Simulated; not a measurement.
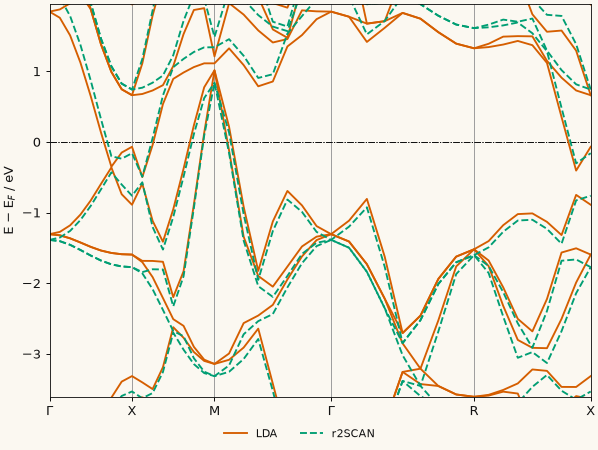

Band structures of CsCl-type TiOs, space group Pm-3m, 2 atoms in the cell (cubic a = 3.080 Å), by two methods on the same cell. Each is counted from its own Fermi level.

Q: What changes from one method to the other?

A: Both give a metal. Levels within 1 eV of the Fermi level differ by 0.10 eV on average and by 0.22 eV at most (between Γ and X). Filled levels 1 to 5 eV under it lie 0.15 eV higher on average in LDA than in r2SCAN.

Settings. LDA: all-electron LAPW, no spin polarisation, no spin-orbit coupling, 9×9×9 k mesh, Fermi-Dirac smearing of 0.05 eV. r2SCAN: all-electron LAPW, no spin polarisation, no spin-orbit coupling, 9×9×9 k mesh, Fermi-Dirac smearing of 0.05 eV.

The cell is at 0 GPa in r2SCAN and −10 GPa in LDA. Spin-orbit coupling is left out, which matters for Os.

Wall-clock times with 2 atoms in the input: LDA band structure, 16 s; r2SCAN band structure, 20 s. They ran on one thread of Arm Neoverse V1. This isn't a like-for-like benchmark. The hosts were shared with other jobs. The program was a development build.
